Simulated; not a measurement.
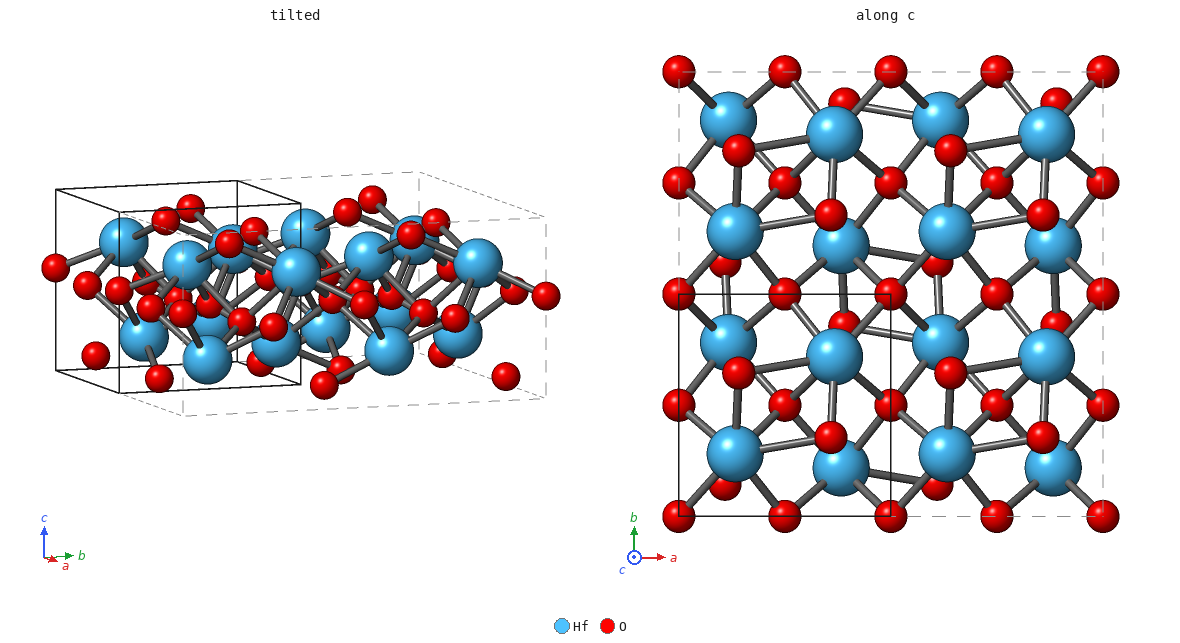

This ball-and-stick model is shown slightly off an axis and along the c axis. The structure is repeated 2×2×1 times; solid lines mark one conventional unit cell. Cell: a = 5.007 Å, b = 5.251 Å, c = 4.959 Å, α = 90.00°, β = 90.00°, γ = 90.00°.

What is this?

The structure is one of HfO2. It belongs to space group P2_12_12 (No. 18) and has a primitive orthorhombic lattice. With Z = 4, the cell contains 4 Hf, 8 O. Taking every contact within bonding distance, one finds Hf 7 and O 3 to 4 (mean 3.5). Some metal-metal contacts may not be counted.

It goes back to a structure listed in the Materials Project. The picture shows the end point of a geometry optimisation with DFT, r2SCAN, plane waves, PAW.

Run time: the r2SCAN relaxation behind this (12 atoms in its input) took 56 s on one NVIDIA H100 GPU, with 2 threads of AMD EPYC 7R13 (Zen 3). The host was shared, so the time is rough. The program was a development build.
